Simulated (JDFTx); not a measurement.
## Run report: WC, band-structure run

The run: band-structure run of WC (P-6m2, 2 atoms in the cell). Method and program: Kohn-Sham DFT of a periodic cell, PBEsol, SG15-PBE-1.2, no spin polarisation (JDFTx 1.7.0 (patched build)).

The structure derives from an entry of the Crystallography Open Database.

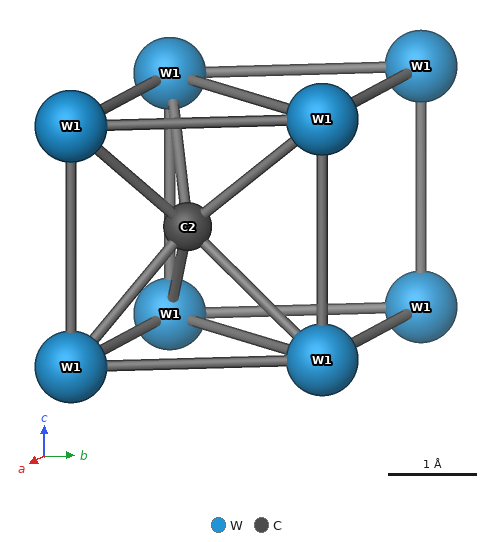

Figure 1. The input geometry (ball-and-stick view of the cell of the calculation, seen slightly off an axis; atoms are numbered from 1 in the order of the input). An atom can appear more than once, as a periodic image.

**Key numbers**

```json
{"quantity": "outcome", "value": "converged"}
{"quantity": "space group (tolerance 0.01 Å)", "value": "P-6m2 (187)"}
{"quantity": "electrons treated", "value": "32"}
{"quantity": "gap on the band path", "value": "0.00 eV"}
{"quantity": "hardware", "value": "1 thread of Intel Xeon (Granite Rapids), 32 GiB of memory available, shared host"}
{"quantity": "wall time", "value": "17 s"}
{"quantity": "peak memory", "value": "0.09 GiB"}
```

Points of doubt noted for this run: coarse mesh. Spin–orbit coupling is left out, which matters for W. The k-point mesh is coarse for a cell of this size, so the results may not be converged.

**The input**
```
lattice \
    5.4924889812    -2.7462444906     0.0000000000 \
    0.0000000000     4.7566349877     0.0000000000 \
    0.0000000000     0.0000000000     5.3603971251
coords-type Cartesian
ion W      0.0000000000     0.0000000000     0.0000000000 1
ion C      2.7462444909     1.5855449958     2.6801985626 1

ion-species pseudo/W.upf
ion-species pseudo/C.upf
elec-cutoff 50 400
elec-ex-corr gga-PBEsol
elec-smearing Fermi 0.0018374661
elec-n-bands 23
electronic-minimize nIterations 30 energyDiffThreshold 1e-06
davidson-band-ratio 1.3
forces-output-coords Cartesian
include path.kpoints
symmetries none
fix-electron-density run.$VAR

dump-name bands.$VAR
dump End Ecomponents EigStats BandEigs Kpoints Forces
```

**File path.kpoints**
```
kpoint +0.0000000000 +0.0000000000 +0.0000000000 0.020000000000
kpoint +0.1000000000 +0.0000000000 +0.0000000000 0.020000000000
kpoint +0.2000000000 +0.0000000000 +0.0000000000 0.020000000000
kpoint +0.3000000000 +0.0000000000 +0.0000000000 0.020000000000
kpoint +0.4000000000 +0.0000000000 +0.0000000000 0.020000000000
kpoint +0.5000000000 +0.0000000000 +0.0000000000 0.020000000000
kpoint +0.4444444444 +0.1111111111 +0.0000000000 0.020000000000
kpoint +0.3888888889 +0.2222222222 +0.0000000000 0.020000000000
kpoint +0.3333333333 +0.3333333333 +0.0000000000 0.020000000000
kpoint +0.2777777778 +0.2777777778 +0.0000000000 0.020000000000
kpoint +0.2222222222 +0.2222222222 +0.0000000000 0.020000000000
kpoint +0.1666666667 +0.1666666667 +0.0000000000 0.020000000000
kpoint +0.1111111111 +0.1111111111 +0.0000000000 0.020000000000
kpoint +0.0555555556 +0.0555555556 +0.0000000000 0.020000000000
kpoint +0.0000000000 +0.0000000000 +0.0000000000 0.020000000000
kpoint +0.0000000000 +0.0000000000 +0.1000000000 0.020000000000
kpoint +0.0000000000 +0.0000000000 +0.2000000000 0.020000000000
kpoint +0.0000000000 +0.0000000000 +0.3000000000 0.020000000000
kpoint +0.0000000000 +0.0000000000 +0.4000000000 0.020000000000
kpoint +0.0000000000 +0.0000000000 +0.5000000000 0.020000000000
kpoint +0.0833333333 +0.0000000000 +0.5000000000 0.020000000000
kpoint +0.1666666667 +0.0000000000 +0.5000000000 0.020000000000
kpoint +0.2500000000 +0.0000000000 +0.5000000000 0.020000000000
kpoint +0.3333333333 +0.0000000000 +0.5000000000 0.020000000000
kpoint +0.4166666667 +0.0000000000 +0.5000000000 0.020000000000
kpoint +0.5000000000 +0.0000000000 +0.5000000000 0.020000000000
kpoint +0.4444444444 +0.1111111111 +0.5000000000 0.020000000000
kpoint +0.3888888889 +0.2222222222 +0.5000000000 0.020000000000
kpoint +0.3333333333 +0.3333333333 +0.5000000000 0.020000000000
kpoint +0.2916666667 +0.2916666667 +0.5000000000 0.020000000000
kpoint +0.2500000000 +0.2500000000 +0.5000000000 0.020000000000
kpoint +0.2083333333 +0.2083333333 +0.5000000000 0.020000000000
kpoint +0.1666666667 +0.1666666667 +0.5000000000 0.020000000000
kpoint +0.1250000000 +0.1250000000 +0.5000000000 0.020000000000
kpoint +0.0833333333 +0.0833333333 +0.5000000000 0.020000000000
kpoint +0.0416666667 +0.0416666667 +0.5000000000 0.020000000000
kpoint +0.0000000000 +0.0000000000 +0.5000000000 0.020000000000
kpoint +0.5000000000 +0.0000000000 +0.5000000000 0.020000000000
kpoint +0.5000000000 +0.0000000000 +0.4000000000 0.020000000000
kpoint +0.5000000000 +0.0000000000 +0.3000000000 0.020000000000
kpoint +0.5000000000 +0.0000000000 +0.2000000000 0.020000000000
kpoint +0.5000000000 +0.0000000000 +0.1000000000 0.020000000000
kpoint +0.5000000000 +0.0000000000 +0.0000000000 0.020000000000
kpoint +0.3333333333 +0.3333333333 +0.0000000000 0.020000000000
kpoint +0.3333333333 +0.3333333333 +0.0833333333 0.020000000000
kpoint +0.3333333333 +0.3333333333 +0.1666666667 0.020000000000
kpoint +0.3333333333 +0.3333333333 +0.2500000000 0.020000000000
kpoint +0.3333333333 +0.3333333333 +0.3333333333 0.020000000000
kpoint +0.3333333333 +0.3333333333 +0.4166666667 0.020000000000
kpoint +0.3333333333 +0.3333333333 +0.5000000000 0.020000000000
```

Command:
```bash
jdftx -c 1 -i bands.in -o bands.out
```

**Output**
```
*************** JDFTx 1.7.0 (patched build) ***************

Input parsed successfully to the following command list (including defaults):
[... the input with its defaults ...]

---------- Initializing the Grid ----------
R =
[      5.49249     -2.74624            0  ]
[            0      4.75663            0  ]
[            0            0       5.3604  ]
unit cell volume = 140.044
G =
[    1.14396   0.660465         -0  ]
[          0    1.32093          0  ]
[          0         -0    1.17215  ]
Minimum fftbox size, Smin = [  52  52  52  ]
Chosen fftbox size, S = [  54  54  54  ]

---------- Initializing tighter grid for wavefunction operations ----------
R =
[      5.49249     -2.74624            0  ]
[            0      4.75663            0  ]
[            0            0       5.3604  ]
unit cell volume = 140.044
G =
[    1.14396   0.660465         -0  ]
[          0    1.32093          0  ]
[          0         -0    1.17215  ]
Minimum fftbox size, Smin = [  36  36  36  ]
Chosen fftbox size, S = [  36  36  36  ]

---------- Exchange Correlation functional ----------
Initalized PBEsol GGA exchange.
Initalized PBEsol GGA correlation.

---------- Setting up pseudopotentials ----------
Width of ionic core gaussian charges (only for fluid interactions / plotting) set to 0

Reading pseudopotential file 'pseudo/W.upf':
  'W' pseudopotential, 'PBE' functional
  Generated using ONCVPSP code by D. R. Hamann
  28 valence electrons, 0 orbitals, 8 projectors, 602 radial grid points, with lMax = 3
  Core radius for overlap checks: 2.72 bohrs.

Reading pseudopotential file 'pseudo/C.upf':
  'C' pseudopotential, 'PBE' functional
  Generated using ONCVPSP code by D. R. Hamann
  4 valence electrons, 0 orbitals, 4 projectors, 602 radial grid points, with lMax = 1
  Core radius for overlap checks: 1.23 bohrs.

Initialized 2 species with 2 total atoms.

Folded 50 k-points by 1x1x1 to 50 k-points.

---------- Setting up k-points, bands, fillings ----------
No reducable k-points.
Computing the number of bands and number of electrons
Calculating initial fillings.
nElectrons:  32.000000   nBands: 23   nStates: 50

----- Setting up reduced wavefunction bases (one per k-point) -----
average nbasis = 2363.500 , ideal nbasis = 2364.912

---------- Setting up ewald sum ----------
Optimum gaussian width for ewald sums = 1.845697 bohr.
Real space sum over 1331 unit cells with max indices [  5  5  5  ]
Reciprocal space sum over 2197 terms with max indices [  6  6  6  ]

---------- Allocating electronic variables ----------
Reading n from file 'run.n' ... done
Initializing wave functions:  (No orbitals for LCAO)  bandwidth-limited random numbers

----------- Band structure minimization -------------
Minimization will be done independently for each quantum number.

---- Minimization of quantum number:     0  [ +0.0000000 +0.0000000 +0.0000000 ]  0.040000000 ----
BandDavidson: Iter:   0  Eband: +1.332943816080014
BandDavidson: Iter:   1  Eband: +0.897637847527169  dEband: -4.353060e-01
BandDavidson: Iter:   2  Eband: +0.644780756707320  dEband: -2.528571e-01
BandDavidson: Iter:   3  Eband: +0.543323268612118  dEband: -1.014575e-01
[... 741 lines of inner loops ...]
BandDavidson: Iter:  10  Eband: +0.513514751641069  dEband: -1.781274e-06
BandDavidson: Iter:  11  Eband: +0.513514402359346  dEband: -3.492817e-07
BandDavidson: Converged (dEband<1.000000e-06)
	FillingsUpdate:  mu: +1.121035862  nElectrons: 32.000000
WARNING: these k-points are no uniform mesh, so that mu and the fillings of partly filled bands are only those of these points: take mu from the calculation that made the density or potential.

Dumping 'bands.eigStats' ...
	eMin: -1.606498 at state 0 ( [ +0.000000 +0.000000 +0.000000 ] spin 0 )
	HOMO: +1.120629 at state 9 ( [ +0.277778 +0.277778 +0.000000 ] spin 0 )
	mu  : +1.121036
	LUMO: +1.122127 at state 7 ( [ +0.388889 +0.222222 +0.000000 ] spin 0 )
	eMax: +1.832682 at state 17 ( [ +0.000000 +0.000000 +0.300000 ] spin 0 )
	HOMO-LUMO gap: +0.001498
	Optical gap  : +0.025483 at state 9 ( [ +0.277778 +0.277778 +0.000000 ] spin 0 )
Done!
```
